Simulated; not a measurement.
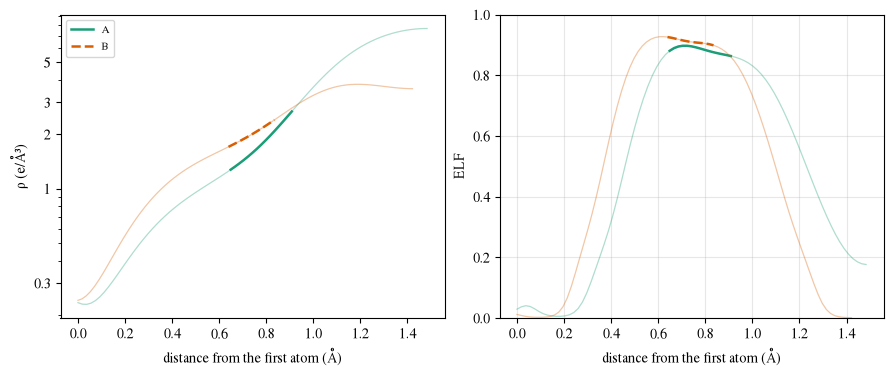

Figure. B24N23O (cell with a defect). Valence charge density (pseudo) and ELF along straight lines between neighbouring atoms. Thin, pale parts lie inside the atomic spheres.

The program warned that a starting moment wasn't kept; spin-polarised.

These are results of an electronic-structure code, DFT PBE+D3(BJ), scalar-relativistic, plane waves, PAW, not measurements.

In a PAW calculation such maps are meaningful between the atoms, not at the nuclei.

```cif
data_structure
_symmetry_space_group_name_H-M 'P 1'
_symmetry_Int_Tables_number 1
_cell_length_a 7.9495
_cell_length_b 8.3352
_cell_length_c 8.3352
_cell_angle_alpha 73.931
_cell_angle_beta 62.091
_cell_angle_gamma 62.091
_cell_volume 430.11
loop_
_atom_site_label
_atom_site_type_symbol
_atom_site_fract_x
_atom_site_fract_y
_atom_site_fract_z
_atom_site_occupancy
B1 B 0.50013 0.12461 0.37461 1
B2 B 0.33280 0.91705 0.41683 1
B3 B 0.33280 0.16683 0.16705 1
B4 B 0.66714 0.08333 0.58252 1
B5 B 0.16504 0.95956 0.20956 1
B6 B 0.49896 0.87618 0.62441 1
B7 B 0.99789 0.75167 0.25155 1
B8 B 0.33289 0.66664 0.66671 1
B9 B 0.83259 0.54204 0.29241 1
B10 B 0.66714 0.33252 0.33333 1
B11 B 0.83259 0.04241 0.79204 1
B12 B 0.66459 0.84028 0.83272 1
B13 B 0.16671 0.70845 0.45846 1
B14 B 0.49518 0.62454 0.87454 1
B15 B 0.00128 0.49916 0.49881 1
B16 B 0.33289 0.41671 0.91664 1
B17 B 0.83504 0.29040 0.54040 1
B18 B 0.99789 0.00155 0.00167 1
B19 B 0.82974 0.79494 0.04494 1
B20 B 0.66459 0.58272 0.09028 1
B21 B 0.16840 0.45719 0.70719 1
B22 B 0.49896 0.37441 0.12618 1
B23 B 0.00128 0.24881 0.74916 1
B24 B 0.16671 0.20846 0.95845 1
O1 O 0.60922 0.68140 0.93140 1
N1 N 0.44439 0.47324 0.97291 1
N2 N 0.44439 0.72291 0.72324 1
N3 N 0.77412 0.64148 0.14003 1
N4 N 0.27897 0.51329 0.76329 1
N5 N 0.60973 0.43169 0.18044 1
N6 N 0.11183 0.30505 0.80499 1
N7 N 0.44422 0.22228 0.22239 1
N8 N 0.94388 0.09721 0.84753 1
N9 N 0.77412 0.89003 0.89148 1
N10 N 0.94388 0.59753 0.34721 1
N11 N 0.77885 0.38813 0.38786 1
N12 N 0.27770 0.26427 0.01406 1
N13 N 0.61162 0.18005 0.43005 1
N14 N 0.11062 0.05620 0.05611 1
N15 N 0.44422 0.97239 0.47228 1
N16 N 0.94127 0.84962 0.09962 1
N17 N 0.11183 0.55499 0.55505 1
N18 N 0.94546 0.34636 0.59636 1
N19 N 0.77885 0.13786 0.63813 1
N20 N 0.27738 0.01429 0.26429 1
N21 N 0.60973 0.93044 0.68169 1
N22 N 0.11062 0.80611 0.30620 1
N23 N 0.27770 0.76406 0.51427 1
```

> Which curve belongs to which contact (B–N and B–O)? The first atom named is at distance zero.

Curve A: B–O (1.48 Å): ρ is about 1.6 e/Å³ halfway; the ELF peaks at about 0.90 between the atoms. Curve B: B–N (1.42 Å): ρ is about 1.9 e/Å³ halfway; the ELF peaks at about 0.95 between the atoms.

Timing: a run of the PBE+D3(BJ) relaxation behind this (48 atoms in its input) took 2.8 min of wall time on 4 threads of Arm Neoverse V1, with a peak memory of 1.6 GiB. Command: `dft run input.yaml --threads 4 --pin off --max-ram 6144MiB --backend cpu --events-out ev --progress --plain --runs-dir out`. The host was shared, so the time is rough. The program was a development build.
